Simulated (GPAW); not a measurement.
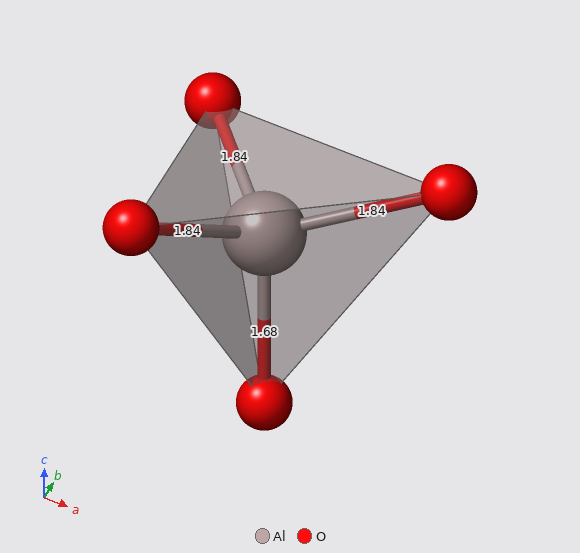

The AlO4 unit about Al in Al2O3. Source: a cell listed in the Materials Project, as set up for an electronic-structure calculation.

Al2O3, space group P-3m1 (No. 164), a = 3.017 Å, b = 3.017 Å, c = 7.575 Å, α = 90.00°, β = 90.00°, γ = 120.00°

```
site  Wyckoff       x       y       z
  Al       2c  0.0000  0.0000  0.7220
  O1       1b  0.0000  0.0000  0.5000
  O2       2d  0.6667  0.3333  0.8005
```

Question: Compute the usual distortion measures of this polyhedron.

Answer: It is closest to the tetrahedron.

```tsv
measure	value
mean bond length	1.801 Å
bond-length distortion index (Baur)	0.033
effective coordination number (Hoppe)	3.79
shape measure against the tetrahedron	0.14
shape measure against the see-saw	9.41
centre off the ligands' centroid by	0.03 Å
polyhedral volume	2.99 Å³
quadratic elongation	1.003
bond-angle variance	0.5 deg²
τ4	0.99
```

Run time: the PBE single point behind this (5 atoms in its input) took 66 s of wall time on one thread of Arm Neoverse V1. The host was shared with other jobs, which can slow a run.
